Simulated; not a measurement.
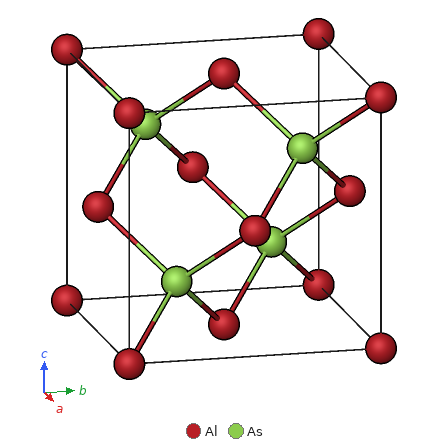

System: AlAs, space group F-43m (No. 216). The picture shows the conventional cell.

Starting cell:
```
Al As
1.0
     0.00000    2.86381    2.86381
     2.86381    0.00000    2.86381
     2.86381    2.86381    0.00000
Al As
1 1
Direct
  0.00000 0.00000 0.00000
  0.25000 0.25000 0.25000
```

Calculation: third-order Birch-Murnaghan fit to density functional energies at scaled volumes of the given relaxed cell, shape and atoms relaxed at each volume; energies count from the fitted minimum; plane waves with PAW datasets, Γ-centred k mesh. Level: PBE, no spin polarisation.

wave cutoff 420 eV; k mesh 8×8×8; occupations Gaussian; smearing width 0.02 eV.

What does the calculation give for the energy above the minimum and pressure against volume? The volume takes the values 22.078, 22.783, 23.487, 24.192, 24.896 Å³/atom.

A third-order Birch–Murnaghan fit gives V0 = 23.50 Å³/atom, B0 = 67.2 GPa and B′ = 4.3. The energy above the minimum is 20.1 meV/atom at volume 22.078 Å³/atom and 15.8 meV/atom at 24.896 Å³/atom; the lowest computed point is at volume 23.487 Å³/atom (0.0 meV/atom). The pressure falls from 4.79 GPa at volume 22.078 Å³/atom to −3.43 GPa at 24.896 Å³/atom, and changes sign near 23.50 Å³/atom.

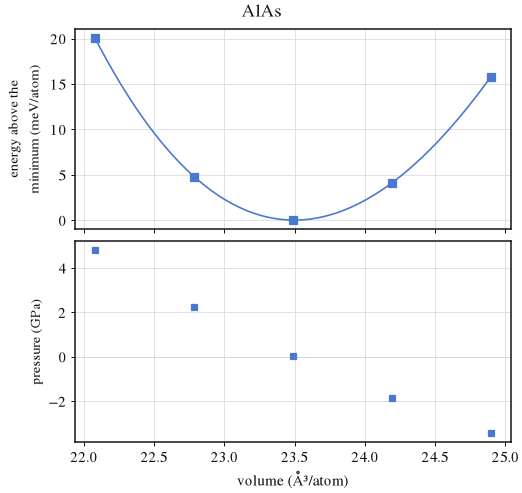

Wall times with 2 atoms in the input, where recorded: PBE single point (4 runs), 1.8 to 1.9 s each; PBE cell relaxation, 9 s. They ran on one thread of Arm Neoverse V1. Launch command: `dft run input.yaml --threads 1 --pin off --max-ram 2560MiB --backend cpu --events-out ev --progress --plain --runs-dir out`. The times give a sense of scale, and aren't a controlled comparison. The hosts were shared, and the program was a development build.
